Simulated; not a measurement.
Input

```
crystal:
  lattice:
    - [0.0, 3.2821135562, 3.2821135562]
    - [3.2821135562, 0.0, 3.2821135562]
    - [3.2821135562, 3.2821135562, 0.0]
  atoms:
    - { symbol: Cd, position: [0.0, 0.0, 0.0] }
    - { symbol: Te, position: [0.25, 0.25, 0.25] }
basis:
  ecutwfc: 420
kpoints:
  mp_grid: { grid: [6, 6, 6] }
hamiltonian:
  xc: pbe
scf:
  occupations: { method: gaussian, width: 0.02 }
output:
  forces: true
  stress: true
  eigenvalues: true
  write_density: true
  write_potential: true
  elf: true
  volumetric_format: npy
relax:
  adjacent_minimum: "off"
  f_tol: 0.005
  max_steps: 80
  cell: { stress_tol: 0.05 }
```

Launched as:

```sh
dft run input.yaml --threads 8 --pin off --max-ram 14336MiB --backend cpu --events-out ev --progress --plain --runs-dir out
```

Below, planes, directions and counts refer to the conventional cell (a = 6.62 Å, b = 6.62 Å, c = 6.62 Å, α = 90.00°, β = 90.00°, γ = 90.00°).

The fields are those of the relaxed geometry.

Space group F-43m; a cell that goes back to a database of computed crystals (as listed there, or changed since), not necessarily the ambient phase.

These are results of DFT PBE, scalar-relativistic, plane waves, PAW, not measurements.

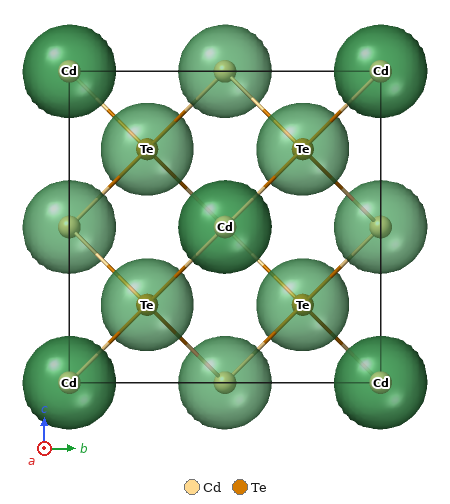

CdTe. Isosurface of the valence pseudo-density at 0.6 e/Å³ (green), seen along the a axis. Sticks mark near contacts.

In a PAW calculation such maps are meaningful between the atoms, not at the nuclei.

### Which contacts does the surface bridge?

At this value the density breaks into separate islands; it holds about 80 % of the electrons treated as valence (semicore included). It bridges none of the near contacts. It is pinched off along the shortest Cd–Te (2.87 Å) contacts. On the grid the lowest density along these lines, outside the cores, is 0.31 e/Å³ (Cd–Te, 2.87 Å).

Cost: the PBE cell relaxation behind this (2 atoms in its input) took 14 s of wall time on 8 threads of Intel Xeon at 2.5 GHz (Skylake/Cascade Lake), with a peak memory of 0.48 GiB. The host was shared with other jobs. The program was a development build.
